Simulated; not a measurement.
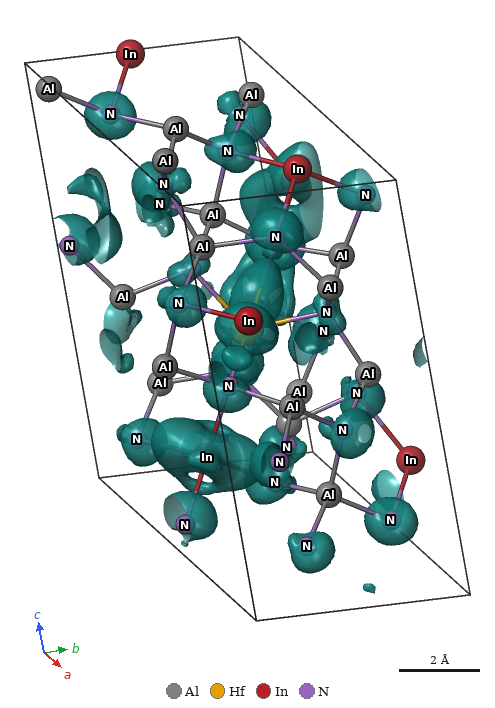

Figure 1: Hf on an indium site in Al2InN3 (48-site supercell, relaxed). Density of the Kohn–Sham states between −0.25 and +0.25 eV from the Fermi level, scaled to one electron: teal surface at 0.005 1/Å³, in the supercell (defect at the centre) seen at an oblique angle.

Host space group Cmc2_1; k mesh 2×2×2, Gaussian smearing of 0.05 eV; spin-polarised. The host cell comes from a database of computed structures, not from a measurement. Periodic copies of the defect are only 7.7 Å apart, so its states may overlap. The defect started at one place with small seeded moments; other sites and spin states weren't tried.

These are results of an electronic-structure code, DFT PBE, scalar-relativistic, plane waves, PAW, not measurements.

In a PAW calculation such maps are meaningful between the atoms, not at the nuclei.

### Describe this state.

The summed density of these states is spread over much of the cell: about 15 % lies on the five atoms within 2.1 Å of the site, out of 48.
- Shares are sums over atomic cells sized by the Bader volumes.
- Projected on a minimal set of atomic orbitals, a measure other than the cells, its character is N 2p (30 %), In 5s (20 %) and N 2s (20 %).
- The window holds 3.0 one-electron states a cell.
- The perfect supercell's gap on this k mesh is 2.3 eV (semilocal functionals narrow gaps, and a coarse mesh can miss the band edges).
- The defect cell has no gap at its Fermi level, and these states belong to a host band.

Time and hardware: 4 timed runs behind this (inputs of 48 atoms) needed 4.6 s to 2.4 min of wall time each, on 4 threads of Intel Xeon 6975P-C (Granite Rapids). Launch command: `dft run input.yaml --threads 4 --pin off --max-ram 10240MiB --backend cpu --events-out ev --progress --plain --runs-dir out`. The machines were shared, so the times are rough. The program was a development build.
